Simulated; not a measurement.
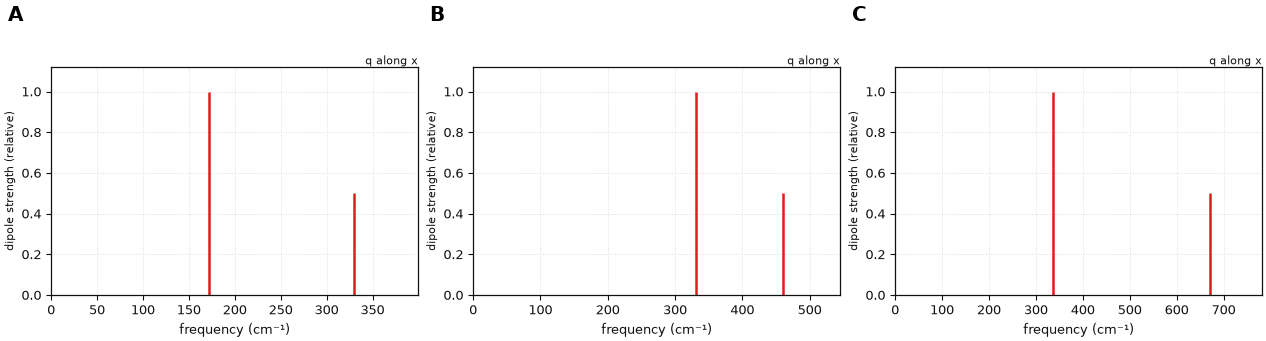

Each panel shows the polar optical modes, transverse and longitudinal, approaching the zone centre along x for one of these solids: BaF₂, Fm-3m (No. 225), 20.0 Å³/atom; CsH, Pm-3m (No. 221), 27.1 Å³/atom; Li₂S, Fm-3m (No. 225), 15.2 Å³/atom.

Calculation: optical phonons of an insulator on the approach to the zone centre along x, y and z with the field of polar modes, imaginary frequencies are negative; plane waves with PAW datasets. Level: PBE, no spin polarisation.

Q: Which panel belongs to which solid?

A: A is BaF₂ (strongest line at 172.4, highest clear line at 330.1 cm⁻¹); B is Li₂S (strongest line at 330.8, highest clear line at 460.1 cm⁻¹); C is CsH (strongest line at 335.8, highest clear line at 671.6 cm⁻¹).

For CsH, limits of the calculation: response not fully shown to be converged on the k mesh.

Time and hardware: 3 timed runs behind this (PBE phonon) needed 25 to 61 s of wall time each, on one thread of Arm Neoverse N1 (where recorded). Some hosts were shared with other jobs. The program was a development build.
